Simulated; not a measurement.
# BeGa$_{15}$O$_{24}$ (cell with a defect): what the fields show

```cif
data_structure
_symmetry_space_group_name_H-M 'P 1'
_symmetry_Int_Tables_number 1
_cell_length_a 7.6394
_cell_length_b 7.7567
_cell_length_c 8.5189
_cell_angle_alpha 72.518
_cell_angle_beta 75.431
_cell_angle_gamma 67.185
_cell_volume 438.55
loop_
_atom_site_label
_atom_site_type_symbol
_atom_site_fract_x
_atom_site_fract_y
_atom_site_fract_z
_atom_site_occupancy
Be1 Be 0.63832 0.74903 0.59829 1
Ga1 Ga 0.89786 0.41946 0.42186 1
Ga2 Ga 0.15346 0.16390 0.16523 1
Ga3 Ga 0.40914 0.90506 0.91075 1
Ga4 Ga 0.59602 0.08109 0.08833 1
Ga5 Ga 0.84455 0.82908 0.83929 1
Ga6 Ga 0.09267 0.57725 0.59000 1
Ga7 Ga 0.34900 0.33165 0.33920 1
Ga8 Ga 0.46126 0.71297 0.33468 1
Ga9 Ga 0.71365 0.46839 0.08189 1
Ga10 Ga 0.96820 0.21082 0.82686 1
Ga11 Ga 0.21495 0.96087 0.58084 1
Ga12 Ga 0.78978 0.03926 0.41939 1
Ga13 Ga 0.03908 0.78486 0.16990 1
Ga14 Ga 0.28329 0.53222 0.92055 1
Ga15 Ga 0.53697 0.28358 0.67269 1
O1 O 0.50781 0.48434 0.76534 1
O2 O 0.75194 0.24272 0.50922 1
O3 O 0.00341 0.99106 0.25710 1
O4 O 0.25227 0.73835 0.00500 1
O5 O 0.74074 0.26814 0.98393 1
O6 O 0.00006 0.99981 0.74510 1
O7 O 0.24400 0.75209 0.49871 1
O8 O 0.49895 0.50591 0.24834 1
O9 O 0.41148 0.93371 0.15786 1
O10 O 0.65985 0.69386 0.92047 1
O11 O 0.93424 0.41698 0.64484 1
O12 O 0.16838 0.17947 0.40226 1
O13 O 0.82056 0.81444 0.59490 1
O14 O 0.08709 0.56484 0.34658 1
O15 O 0.33661 0.31345 0.09900 1
O16 O 0.58588 0.06434 0.84936 1
O17 O 0.06995 0.59661 0.81933 1
O18 O 0.32780 0.34892 0.56857 1
O19 O 0.57814 0.10308 0.31574 1
O20 O 0.82606 0.85704 0.06829 1
O21 O 0.17836 0.13969 0.93435 1
O22 O 0.43671 0.88856 0.67385 1
O23 O 0.66700 0.65773 0.44342 1
O24 O 0.92452 0.39536 0.18872 1
```

Spin-polarised.

All numbers below come from DFT PBE, scalar-relativistic, plane waves, PAW.

In a PAW calculation such maps are meaningful between the atoms, not at the nuclei.

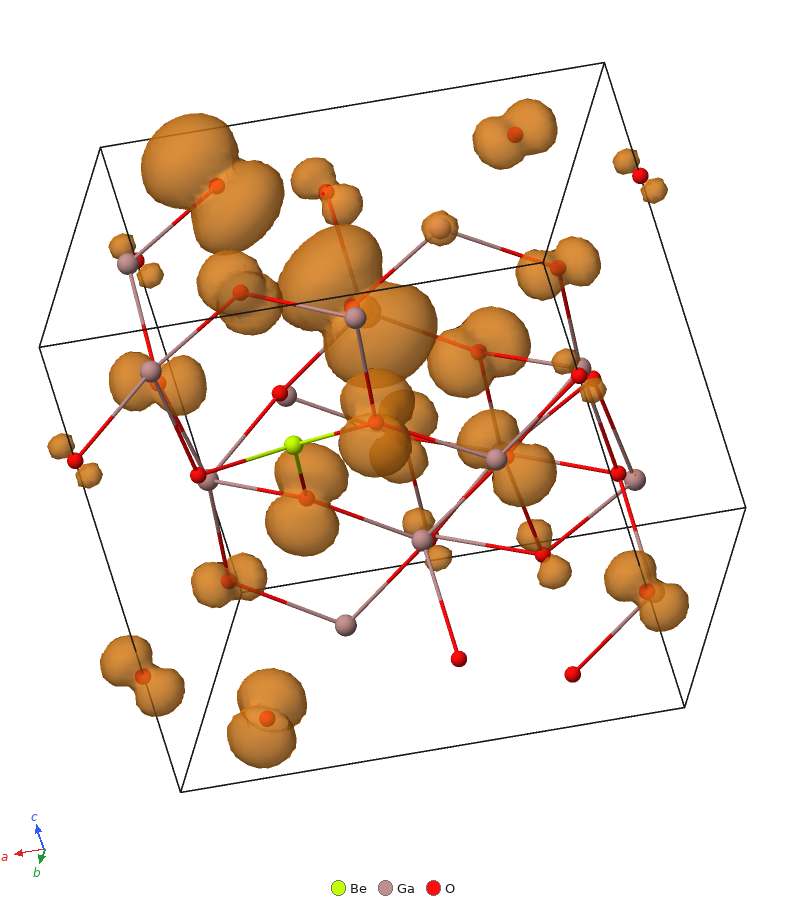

Figure 1. Isosurfaces of the spin density (up minus down) at +0.01 (orange) and −0.01 e/Å³ (purple), seen at an oblique angle. Sticks mark near contacts.

Q: Where is the spin, and how is it ordered?

A: The largest spin moments sit on O: +0.4 μB in one cell of 40 atoms: with much of the spin spread outside that site. The cell of the calculation (40 atoms) carries 1.0 μB of net spin moment. Only one sign reaches the isovalue.

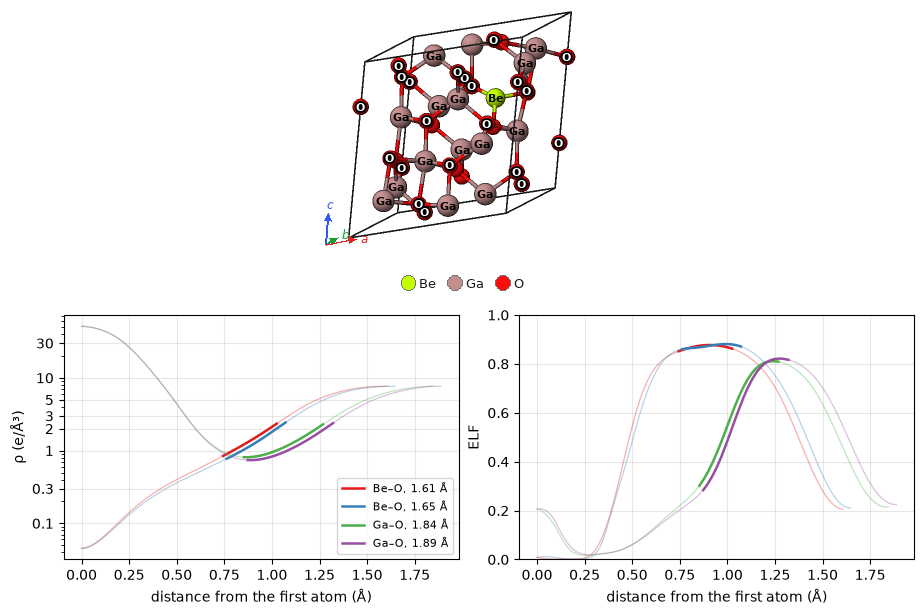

Figure 2. Valence electron density and electron localisation function along straight lines between neighbouring atoms. Thin, pale parts lie inside the atomic spheres. The structure is drawn too.

Q: What can be read from the curves?

A: Be–O (1.61 Å): ρ at the midpoint is about 1 e/Å³; the ELF peaks at about 0.90 in the valence shell of O, 0.7 Å from its nucleus, and is about 0.85 at the midpoint.
Be–O (1.65 Å): ρ is about 0.94 e/Å³ halfway; the ELF peaks at about 0.90 in the valence shell of O, 0.7 Å from its nucleus, and is about 0.85 at the midpoint.
Ga–O (1.84 Å): ρ at the midpoint is about 0.84 e/Å³; the ELF peaks at about 0.80 in the valence shell of O, 0.6 Å from its nucleus, and is about 0.40 at the midpoint.
Ga–O (1.89 Å): ρ is about 0.76 e/Å³ halfway; the ELF peaks at about 0.80 in the valence shell of O, 0.6 Å from its nucleus, and is about 0.40 at the midpoint.

Run time: the PBE relaxation behind this (40 atoms in its input) took 6.1 min (wall time) on 8 threads of Arm Neoverse V2, with a peak memory of 3.5 GiB. The command was `dft run input.yaml --threads 8 --pin off --max-ram 16384MiB --backend cpu --events-out ev --progress --plain --runs-dir out`. The host was shared, so the time is rough. The program was a development build.
